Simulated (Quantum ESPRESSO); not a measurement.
# Electronic-structure run, with input and output: ZrO₂ (part 2 of 2)

ZrO₂ (12 atoms in the cell); Kohn-Sham DFT of a periodic cell, Q2D, PseudoDojo 0.4.1 SR PBE standard, no spin polarisation (Quantum ESPRESSO 7.5); cutoff 1142.88 eV, 4×4×4 k-mesh, fermi-dirac of 0.05 eV. The structure derives from an entry of the Crystallography Open Database.

Geometry of the input (Å; fractional positions):
```
5.1487  0.0000  0.0000
0.0000  5.2023  0.0000
-0.8478  0.0000  5.2552
Zr 0.2762  0.4603  0.7090
Zr 0.7238  0.9603  0.7910
Zr 0.7238  0.5397  0.2910
Zr 0.2762  0.0397  0.2090
O  0.0694  0.1685  0.8463
O  0.9306  0.6685  0.6537
O  0.9306  0.8315  0.1537
O  0.0694  0.3315  0.3463
O  0.4490  0.7441  0.9792
O  0.5510  0.2441  0.5208
O  0.5510  0.2559  0.0208
O  0.4490  0.7559  0.4792
```

## The program's output, continued
```
   -36.7922 -36.7922 -36.7446 -36.7446 -15.4015 -15.4015 -15.2376 -15.2376
   -15.1822 -15.1822 -14.9814 -14.9814 -14.9300 -14.9300 -14.7678 -14.7678
    -6.2397  -6.2397  -5.7954  -5.7954  -5.3973  -5.3973  -5.2160  -5.2160
     5.6468   5.6468   6.1354   6.1354   6.5974   6.5974   6.7756   6.7756
     7.0599   7.0599   7.9577   7.9577   8.4056   8.4056   8.8164   8.8164
     9.1681   9.1681   9.4027   9.4027   9.6099   9.6099  10.0183  10.0183
    14.8358  14.8358  15.2412  15.2412  15.6071  15.6071  15.8718  15.8718
    16.4008  16.4008  17.0673  17.0673  17.6004  17.6004

          k = 0.0000-0.4948 0.2449 ( 12352 PWs)   bands (ev):

   -36.7871 -36.7871 -36.7498 -36.7498 -15.3756 -15.3756 -15.2661 -15.2661
   -15.1991 -15.1991 -14.9724 -14.9724 -14.8988 -14.8988 -14.7908 -14.7908
    -6.1957  -6.1957  -5.8910  -5.8910  -5.3441  -5.3441  -5.2156  -5.2156
     5.8722   5.8722   6.1773   6.1773   6.5645   6.5645   6.9690   6.9690
     7.1807   7.1807   7.7089   7.7089   8.2942   8.2942   8.7650   8.7650
     8.9525   8.9525   9.3353   9.3353   9.6461   9.6461   9.9190   9.9190
    14.7782  14.7782  15.0161  15.0161  15.5800  15.5800  16.0170  16.0170
    16.3835  16.3835  17.0477  17.0477  17.5855  17.5855

          k = 0.0000-0.4948-0.4899 ( 12360 PWs)   bands (ev):

   -36.7799 -36.7799 -36.7570 -36.7570 -15.3299 -15.3299 -15.3186 -15.3186
   -15.1989 -15.1989 -14.9774 -14.9774 -14.8648 -14.8648 -14.8155 -14.8155
    -6.0714  -6.0714  -6.0596  -6.0596  -5.2571  -5.2571  -5.2560  -5.2560
     6.1879   6.1879   6.2041   6.2041   6.7345   6.7345   6.7764   6.7764
     7.5477   7.5477   7.6311   7.6311   7.9756   7.9756   8.3102   8.3102
     8.9461   8.9461   9.5304   9.5304   9.5494   9.5494   9.7969   9.7969
    14.6869  14.6869  14.8265  14.8265  15.5440  15.5440  16.1591  16.1591
    16.4864  16.4864  16.9293  16.9293  17.6412  17.6412

          k = 0.2500 0.0000 0.0403 ( 12377 PWs)   bands (ev):

   -36.8115 -36.7592 -36.7578 -36.7453 -15.4937 -15.4864 -15.4480 -15.1961
   -15.0269 -15.0185 -14.9968 -14.9639 -14.8744 -14.8634 -14.8168 -14.7653
    -6.8728  -5.9663  -5.9587  -5.8820  -5.2152  -5.2104  -5.1508  -5.0176
     5.4106   5.5450   5.6966   5.9555   5.9642   6.4790   7.0368   7.0818
     7.5352   7.5504   8.0295   8.1020   8.1500   8.4677   8.7891   8.8674
     9.0352   9.1757   9.3083   9.6188   9.7563   9.8851   9.9438  10.4101
    14.2907  14.5482  14.9092  15.1245  15.6536  15.6559  15.7808  16.0786
    16.5761  16.7239  16.9442  16.9615  17.3921  17.5795

          k = 0.2500 0.0000 0.2853 ( 12347 PWs)   bands (ev):

   -36.7976 -36.7702 -36.7623 -36.7438 -15.3964 -15.3873 -15.3769 -15.2761
   -15.1258 -15.0559 -15.0163 -14.9489 -14.8912 -14.8760 -14.8244 -14.8180
    -6.5753  -5.9024  -5.8923  -5.8162  -5.3767  -5.3727  -5.2571  -5.0896
     5.5219   5.8757   6.0409   6.0712   6.2637   6.5145   7.1263   7.1384
     7.3722   7.4486   7.4660   7.7700   8.2001   8.4750   8.7893   8.9265
     8.9897   9.0778   9.1370   9.2952   9.5186   9.7727  10.0357  10.3144
    14.1442  14.5262  14.8481  15.2659  15.5111  15.7312  16.0811  16.1693
    16.5075  16.7516  17.0265  17.1130  17.6471  17.8106

          k = 0.2500 0.0000-0.4495 ( 12333 PWs)   bands (ev):

   -36.7911 -36.7743 -36.7626 -36.7457 -15.4322 -15.3471 -15.2914 -15.2799
   -15.2166 -15.1849 -14.9834 -14.9537 -14.8503 -14.8407 -14.8239 -14.7941
    -6.2876  -6.1247  -5.9034  -5.8308  -5.4068  -5.3167  -5.2188  -5.2104
     5.8642   5.8833   6.1951   6.2151   6.4314   6.6385   6.7115   7.1632
     7.3316   7.4452   7.5606   7.8151   8.1078   8.1908   8.6147   8.7265
     8.7662   9.1074   9.1918   9.5157   9.5804   9.7265   9.9233  10.0279
    14.2663  14.4075  15.0452  15.0498  15.5817  15.7441  15.9763  16.2269
    16.2755  16.6896  17.2477  17.3716  17.5287  18.1709

          k = 0.2500 0.0000-0.2046 ( 12355 PWs)   bands (ev):

   -36.8086 -36.7599 -36.7540 -36.7512 -15.5053 -15.4762 -15.4118 -15.2623
   -15.0646 -15.0362 -14.9970 -14.9556 -14.8529 -14.8494 -14.8227 -14.7214
    -6.7597  -6.0051  -5.9242  -5.9064  -5.2744  -5.1704  -5.1610  -5.0896
     5.5408   5.7695   5.8108   5.9362   6.1071   6.7601   6.7922   7.0402
     7.1418   7.8106   7.8882   8.1461   8.3225   8.4413   8.5627   8.9089
     9.0000   9.1147   9.2369   9.4672   9.5700   9.8050   9.9025  10.2723
    14.4898  14.4956  14.9003  15.2024  15.4897  15.6612  15.6776  15.9622
    16.4627  16.6777  17.1854  17.3083  17.5315  17.8268

          k = 0.2500 0.2474 0.0403 ( 12365 PWs)   bands (ev):

   -36.8044 -36.7695 -36.7531 -36.7466 -15.4869 -15.4194 -15.3951 -15.2418
   -15.1089 -15.0527 -14.9776 -14.9634 -14.8952 -14.8513 -14.8180 -14.7656
    -6.6792  -5.9673  -5.8884  -5.8400  -5.3994  -5.2352  -5.1591  -5.1165
     5.4407   5.8269   5.9480   6.0709   6.2584   6.4596   6.8674   7.0536
     7.3953   7.5872   7.5947   8.1399   8.3128   8.4569   8.6627   8.8634
     8.9711   9.2145   9.3644   9.4156   9.6279   9.7481   9.8526  10.1556
    14.4155  14.6875  14.9674  15.2170  15.5139  15.6420  15.9030  16.0954
    16.3288  16.4087  17.1022  17.4443  17.5761  17.6699

          k = 0.2500 0.2474 0.2853 ( 12335 PWs)   bands (ev):

   -36.7922 -36.7716 -36.7618 -36.7481 -15.4209 -15.3905 -15.3650 -15.2126
   -15.1657 -15.1519 -14.9763 -14.9197 -14.8907 -14.8689 -14.8376 -14.7990
    -6.4410  -6.0220  -5.9375  -5.8175  -5.3327  -5.3162  -5.2884  -5.1304
     5.6168   6.0816   6.1611   6.1945   6.4260   6.6706   6.8299   6.9260
     7.2881   7.4198   7.7101   7.8912   8.2467   8.4760   8.5548   8.6976
     8.9068   9.0936   9.2418   9.3280   9.3957   9.7146   9.7645  10.1431
    14.1931  14.7480  14.8692  15.2238  15.4328  15.6368  15.9916  16.1635
    16.3295  16.6614  17.0049  17.3070  17.7280  17.8349

          k = 0.2500 0.2474-0.4495 ( 12352 PWs)   bands (ev):

   -36.7873 -36.7726 -36.7643 -36.7495 -15.4809 -15.4324 -15.3473 -15.3018
   -15.1384 -15.1280 -14.9369 -14.8980 -14.8602 -14.8429 -14.8199 -14.7977
    -6.3629  -6.1436  -6.0527  -5.8470  -5.3603  -5.3429  -5.1477  -5.0373
     5.9125   6.1241   6.1627   6.3103   6.4685   6.6097   6.8134   7.0885
     7.2767   7.3749   7.6518   8.0024   8.0806   8.3355   8.3850   8.7063
     8.7451   8.9729   9.1941   9.3609   9.4956   9.6873   9.7918   9.9760
    14.2753  14.5456  14.9590  15.0791  15.4544  15.6562  15.8661  16.1697
    16.3085  16.5794  16.9753  17.1459  17.5651  17.8701

          k = 0.2500 0.2474-0.2046 ( 12352 PWs)   bands (ev):

   -36.8021 -36.7688 -36.7533 -36.7494 -15.5334 -15.4517 -15.4208 -15.2213
   -15.1590 -15.0365 -14.9681 -14.9333 -14.8752 -14.8184 -14.8099 -14.7340
    -6.6644  -6.0915  -5.9179  -5.8499  -5.3792  -5.3386  -5.0598  -4.9925
     5.6504   5.9182   5.9617   6.1348   6.2732   6.6439   6.7290   7.0353
     7.1831   7.5490   7.7611   8.2304   8.2942   8.5058   8.6329   8.8057
     8.9151   9.0490   9.2725   9.3426   9.5372   9.6236   9.8710  10.0789
    14.5531  14.6677  14.9909  15.0622  15.3282  15.6012  15.8042  16.1090
    16.3060  16.5416  16.8683  17.2705  17.4955  17.7508

          k = 0.2500-0.4948 0.0403 ( 12322 PWs)   bands (ev):

   -36.7873 -36.7873 -36.7495 -36.7495 -15.4121 -15.4121 -15.2794 -15.2794
   -15.1895 -15.1895 -14.9434 -14.9434 -14.8794 -14.8794 -14.7967 -14.7967
    -6.2326  -6.2326  -5.8014  -5.8014  -5.4340  -5.4340  -5.1798  -5.1798
     5.7451   5.7451   6.2979   6.2979   6.5415   6.5415   6.8781   6.8781
     7.3161   7.3161   7.7120   7.7120   8.4358   8.4358   8.5403   8.5403
     9.1094   9.1094   9.3891   9.3891   9.6070   9.6070   9.8345   9.8345
    14.6607  14.6607  15.0902  15.0902  15.7744  15.7744  15.9110  15.9110
    16.2221  16.2221  17.3093  17.3093  17.6449  17.6449

          k = 0.2500-0.4948 0.2853 ( 12348 PWs)   bands (ev):

   -36.7803 -36.7803 -36.7566 -36.7566 -15.4035 -15.4035 -15.3197 -15.3197
   -15.1547 -15.1547 -14.9293 -14.9293 -14.8757 -14.8757 -14.8194 -14.8194
    -6.1456  -6.1456  -5.9856  -5.9856  -5.3207  -5.3207  -5.1923  -5.1923
     5.9366   5.9366   6.3361   6.3361   6.5684   6.5684   7.0314   7.0314
     7.4156   7.4156   7.5693   7.5693   8.3737   8.3737   8.4933   8.4933
     8.8936   8.8936   9.2517   9.2517   9.4984   9.4984   9.8495   9.8495
    14.5602  14.5602  15.0497  15.0497  15.5465  15.5465  15.9419  15.9419
    16.3481  16.3481  17.2041  17.2041  17.8343  17.8343

          k = 0.2500-0.4948-0.4495 ( 12352 PWs)   bands (ev):

   -36.7783 -36.7783 -36.7585 -36.7585 -15.4853 -15.4853 -15.3911 -15.3911
   -15.0470 -15.0470 -14.9039 -14.9039 -14.8547 -14.8547 -14.8035 -14.8035
    -6.3210  -6.3210  -6.0220  -6.0220  -5.2775  -5.2775  -5.0241  -5.0241
     6.1404   6.1404   6.3265   6.3265   6.5010   6.5010   6.9381   6.9381
     7.4696   7.4696   7.7738   7.7738   8.1238   8.1238   8.4894   8.4894
     8.8619   8.8619   9.2430   9.2430   9.4694   9.4694   9.8282   9.8282
    14.4395  14.4395  15.1039  15.1039  15.3365  15.3365  15.9439  15.9439
    16.4605  16.4605  16.8459  16.8459  17.6825  17.6825

          k = 0.2500-0.4948-0.2046 ( 12348 PWs)   bands (ev):

   -36.7861 -36.7861 -36.7506 -36.7506 -15.5048 -15.5048 -15.3477 -15.3477
   -15.0788 -15.0788 -14.9236 -14.9236 -14.8601 -14.8601 -14.7688 -14.7688
    -6.3722  -6.3722  -5.9073  -5.9073  -5.3462  -5.3462  -5.0225  -5.0225
     5.8751   5.8751   6.3091   6.3091   6.5587   6.5587   6.8121   6.8121
     7.2444   7.2444   7.8691   7.8691   8.2571   8.2571   8.7321   8.7321
     9.0562   9.0562   9.3408   9.3408   9.4513   9.4513   9.8361   9.8361
    14.5712  14.5712  15.1399  15.1399  15.5073  15.5073  15.7999  15.7999
    16.4907  16.4907  16.8902  16.8902  17.5016  17.5016

          k =-0.5000 0.0000-0.0807 ( 12394 PWs)   bands (ev):

   -36.7945 -36.7749 -36.7610 -36.7433 -15.4754 -15.3396 -15.2486 -15.2460
   -15.2381 -15.1026 -14.9790 -14.9771 -14.8955 -14.8610 -14.8394 -14.8008
    -6.5042  -5.9855  -5.9090  -5.7199  -5.5887  -5.2545  -5.1543  -5.1146
     5.2862   5.8281   5.9437   6.1269   6.1627   6.2823   6.8889   7.1095
     7.2406   7.4546   7.8706   7.8941   8.3054   8.6651   8.8089   8.8333
     8.9792   9.1672   9.1760   9.5636   9.7285   9.8833  10.0238  10.3700
    13.9699  14.8691  14.9174  15.0940  15.5051  15.5339  15.7847  16.0525
    16.7374  16.8373  16.9201  16.9708  17.5650  17.7378

          k =-0.5000 0.0000 0.1643 ( 12373 PWs)   bands (ev):

   -36.7912 -36.7686 -36.7676 -36.7462 -15.4533 -15.3376 -15.2944 -15.2930
   -15.1884 -15.1314 -15.0432 -14.9484 -14.8639 -14.8416 -14.8371 -14.7741
    -6.3907  -5.9898  -5.8823  -5.7285  -5.5335  -5.2919  -5.2884  -5.1465
     5.6478   5.8251   6.0740   6.0935   6.1680   6.3534   6.7630   7.1713
     7.2565   7.5722   7.7286   8.1109   8.1175   8.5458   8.7189   8.8893
     8.9584   9.1251   9.2830   9.3354   9.6087   9.6336   9.8689  10.3531
    14.0208  14.5428  15.0092  15.1796  15.4889  15.6499  15.8284  15.8459
    16.5456  16.8373  17.0565  17.1217  17.6721  17.9673

          k =-0.5000 0.0000-0.5705 ( 12372 PWs)   bands (ev):

   -36.7808 -36.7808 -36.7560 -36.7560 -15.4133 -15.4133 -15.2822 -15.2822
   -15.1577 -15.1577 -15.0408 -15.0408 -14.8519 -14.8519 -14.7591 -14.7591
    -6.1382  -6.1382  -5.8015  -5.8015  -5.3991  -5.3991  -5.2974  -5.2974
     5.8977   5.8977   6.2421   6.2421   6.5474   6.5474   6.6876   6.6876
     7.0837   7.0837   8.0346   8.0346   8.4541   8.4541   8.7107   8.7107
     9.0993   9.0993   9.2026   9.2026   9.4931   9.4931   9.9627   9.9627
    14.1634  14.1634  15.2417  15.2417  15.4659  15.4659  15.8936  15.8936
    16.4789  16.4789  17.4011  17.4011  17.7833  17.7833

          k =-0.5000 0.2474-0.0807 ( 12334 PWs)   bands (ev):

   -36.7897 -36.7757 -36.7603 -36.7479 -15.4638 -15.3686 -15.2967 -15.2858
   -15.2110 -15.1179 -14.9567 -14.9374 -14.8801 -14.8592 -14.8183 -14.8065
    -6.4422  -5.9507  -5.8885  -5.8097  -5.5693  -5.3385  -5.1635  -5.1001
     5.5894   5.8999   6.0076   6.1466   6.3302   6.6089   6.8165   7.2408
     7.2918   7.4800   7.7883   7.9762   8.2211   8.3144   8.4770   8.6200
     8.9453   9.3027   9.3105   9.3623   9.5740   9.7850   9.8361  10.0908
    14.2659  14.4949  15.0041  15.2311  15.6047  15.6441  15.8843  15.9829
    16.1670  16.5450  17.2444  17.4642  17.6825  17.8029

          k =-0.5000 0.2474 0.1643 ( 12343 PWs)   bands (ev):

   -36.7871 -36.7722 -36.7642 -36.7501 -15.4896 -15.4315 -15.3903 -15.3076
   -15.1453 -15.0557 -14.9473 -14.9093 -14.8726 -14.8398 -14.8130 -14.7845
    -6.4297  -6.0252  -5.9898  -5.9310  -5.3856  -5.3133  -5.1365  -5.0606
     5.8262   5.9167   6.0861   6.2077   6.3403   6.5999   6.9292   7.0088
     7.1653   7.4709   7.9086   8.0034   8.3553   8.4126   8.5249   8.7580
     8.8516   9.0472   9.1290   9.2496   9.4086   9.6645   9.8168  10.0971
    14.1782  14.6476  14.7118  15.3095  15.4892  15.5690  15.7864  15.9621
    16.3223  16.6025  16.8398  17.3653  17.6567  17.8829

          k =-0.5000 0.2474-0.5705 ( 12350 PWs)   bands (ev):

   -36.7789 -36.7789 -36.7579 -36.7579 -15.4862 -15.4862 -15.4134 -15.4134
   -15.0157 -15.0157 -14.9531 -14.9531 -14.8511 -14.8511 -14.7660 -14.7660
    -6.2897  -6.2897  -6.0164  -6.0164  -5.2210  -5.2210  -5.1133  -5.1133
     5.9670   5.9670   6.3350   6.3350   6.4824   6.4824   6.7690   6.7690
     7.5259   7.5259   7.8899   7.8899   8.2117   8.2117   8.5540   8.5540
     9.0204   9.0204   9.0802   9.0802   9.6542   9.6542   9.8071   9.8071
    14.2209  14.2209  15.1217  15.1217  15.3449  15.3449  15.9849  15.9849
    16.3172  16.3172  17.0730  17.0730  17.7205  17.7205

          k =-0.5000-0.4948-0.0807 ( 12328 PWs)   bands (ev):

   -36.7804 -36.7804 -36.7564 -36.7564 -15.4311 -15.4311 -15.3171 -15.3171
   -15.1531 -15.1531 -14.9561 -14.9561 -14.8372 -14.8372 -14.8061 -14.8061
    -6.2259  -6.2259  -5.8077  -5.8077  -5.4604  -5.4604  -5.1532  -5.1532
     6.0396   6.0396   6.3163   6.3163   6.4613   6.4613   6.8356   6.8356
     7.5258   7.5258   7.7744   7.7744   8.3552   8.3552   8.5938   8.5938
     8.8731   8.8731   9.0581   9.0581   9.5103   9.5103   9.8745   9.8745
    14.6117  14.6117  14.9495  14.9495  15.7700  15.7700  15.9167  15.9167
    16.1525  16.1525  17.5133  17.5133  17.5687  17.5687

          k =-0.5000-0.4948 0.1643 ( 12342 PWs)   bands (ev):

   -36.7787 -36.7787 -36.7581 -36.7581 -15.5004 -15.5004 -15.4104 -15.4104
   -15.0282 -15.0282 -14.9139 -14.9139 -14.8360 -14.8360 -14.7943 -14.7943
    -6.3233  -6.3233  -6.0249  -6.0249  -5.2341  -5.2341  -5.0638  -5.0638
     6.1360   6.1360   6.2922   6.2922   6.4291   6.4291   6.8747   6.8747
     7.6674   7.6674   7.8547   7.8547   8.0080   8.0080   8.6620   8.6620
     8.9545   8.9545   9.1613   9.1613   9.4022   9.4022   9.7336   9.7336
    14.5025  14.5025  14.9505  14.9505  15.5380  15.5380  15.8382  15.8382
    16.2683  16.2683  17.0830  17.0830  17.7125  17.7125

          k =-0.5000-0.4948-0.5705 ( 12316 PWs)   bands (ev):

   -36.7766 -36.7766 -36.7602 -36.7602 -15.5406 -15.5406 -15.4843 -15.4843
   -14.9354 -14.9354 -14.8705 -14.8705 -14.8548 -14.8548 -14.7803 -14.7803
    -6.4078  -6.4078  -6.1580  -6.1580  -5.0946  -5.0946  -4.9847  -4.9847
     6.0786   6.0786   6.3492   6.3492   6.5570   6.5570   6.9324   6.9324
     7.6698   7.6698   7.7908   7.7908   8.1710   8.1710   8.3031   8.3031
     8.9365   8.9365   9.2139   9.2139   9.4234   9.4234   9.7386   9.7386
    14.3870  14.3870  14.9438  14.9438  15.3662  15.3662  15.6701  15.6701
    16.5572  16.5572  16.6301  16.6301  17.7803  17.7803

     the Fermi energy is    11.6719 ev

!    total energy              =    -668.57997353 Ry
     estimated scf accuracy    <          6.3E-11 Ry
     smearing contrib. (-TS)   =      -0.00000000 Ry
     internal energy E=F+TS    =    -668.57997353 Ry

     The total energy is F=E-TS. E is the sum of the following terms:
     one-electron contribution =    -127.57651871 Ry
     hartree contribution      =     120.60625027 Ry
     xc contribution           =    -144.53275592 Ry
     ewald contribution        =    -517.07694917 Ry

     convergence has been achieved in  12 iterations

     Forces acting on atoms (cartesian axes, Ry/au):

     atom    1 type  1   force =     0.00083164   -0.00549564    0.00194930
     atom    2 type  1   force =    -0.00083164   -0.00549564   -0.00194930
     atom    3 type  1   force =    -0.00083164    0.00549564   -0.00194930
     atom    4 type  1   force =     0.00083164    0.00549564    0.00194930
     atom    5 type  2   force =    -0.00130095   -0.00039746   -0.00005452
     atom    6 type  2   force =     0.00130095   -0.00039746    0.00005452
     atom    7 type  2   force =     0.00130095    0.00039746    0.00005452
     atom    8 type  2   force =    -0.00130095    0.00039746   -0.00005452
     atom    9 type  2   force =     0.00190381   -0.00391686   -0.00089033
     atom   10 type  2   force =    -0.00190381   -0.00391686    0.00089033
     atom   11 type  2   force =    -0.00190381    0.00391686    0.00089033
     atom   12 type  2   force =     0.00190381    0.00391686   -0.00089033

     Total force =     0.015007     Total SCF correction =     0.000020

     Computing stress (Cartesian axis) and pressure

          total   stress  (Ry/bohr**3)                   (kbar)     P=      -55.29
  -0.00038324   0.00000000  -0.00005305          -56.38        0.00       -7.80
   0.00000000  -0.00035607   0.00000000            0.00      -52.38        0.00
  -0.00005305   0.00000000  -0.00038827           -7.80        0.00      -57.12

=------------------------------------------------------------------------------=
   JOB DONE.
=------------------------------------------------------------------------------=
```

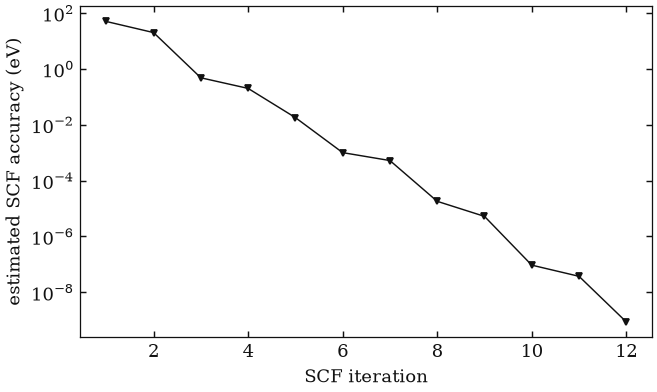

*Convergence of the self-consistent field: estimated SCF accuracy against the iteration.*

The field takes 12 iterations in all.

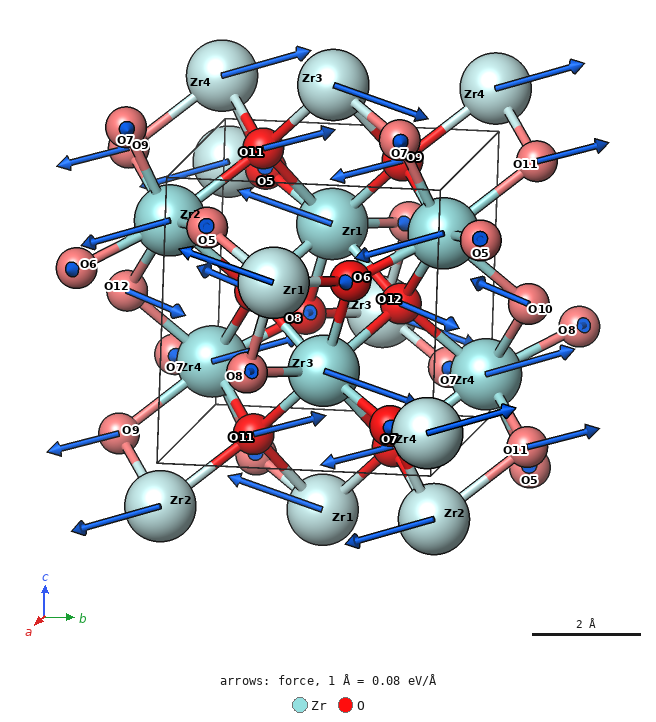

*Forces on the atoms as blue arrows (ball-and-stick view of the cell of the calculation, seen slightly off an axis; neighbours outside the cell are drawn fainter; atoms are numbered from 1 in the order of the input).*

The largest act on all 4 Zr atoms (0.15 eV/Å); O9, O10, O11, O12 (0.11 eV/Å). The geometry is not a stationary point of this energy.

Timing: the Q2D band structure behind this (12 atoms in its input) took 25 min of wall time on one thread of Arm Neoverse V1. The host was shared, so the time is rough.
